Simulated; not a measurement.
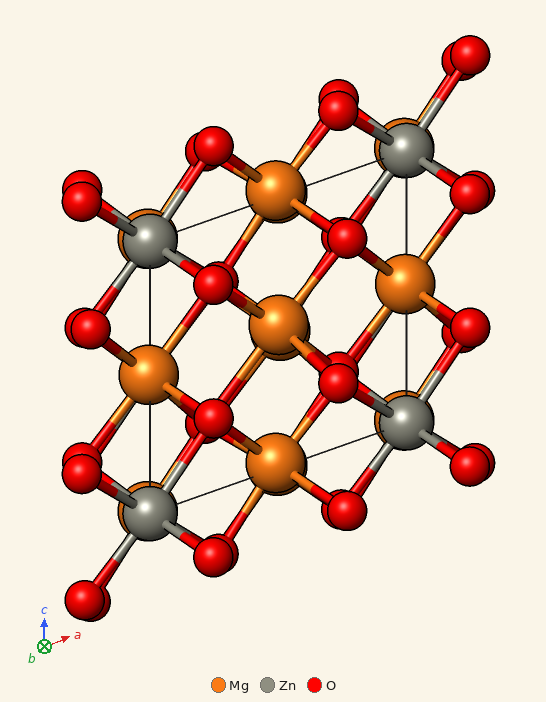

Crystal structure, ball-and-stick style, seen along the b axis. One unit cell is framed, with atoms on its boundary repeated. A few atoms beyond the faces are included.

Cell parameters: a = 6.07 Å, b = 6.07 Å, c = 6.07 Å, α = 60.07°, β = 60.02°, γ = 60.02°.

The composition is Mg3ZnO4.

Which atoms are bonded to Mg?

Six O in a distorted octahedral arrangement at about 2.0 to 2.4 Å.

What is the coordination of Zn?

Six O in a distorted octahedral arrangement at about 2.0 to 2.3 Å.

What is the topology of the bonding, in broad terms?

The bonds build a three-dimensional framework.

Its origin is a structure listed in the Materials Project. The cell is a frame of a molecular-dynamics run on it. An electronic-structure calculation with the program was run on it.

At this level of theory the cell isn't at rest (force components up to 0.9 eV/Å), so its distances can differ from those at equilibrium, the more so the softer the solid.
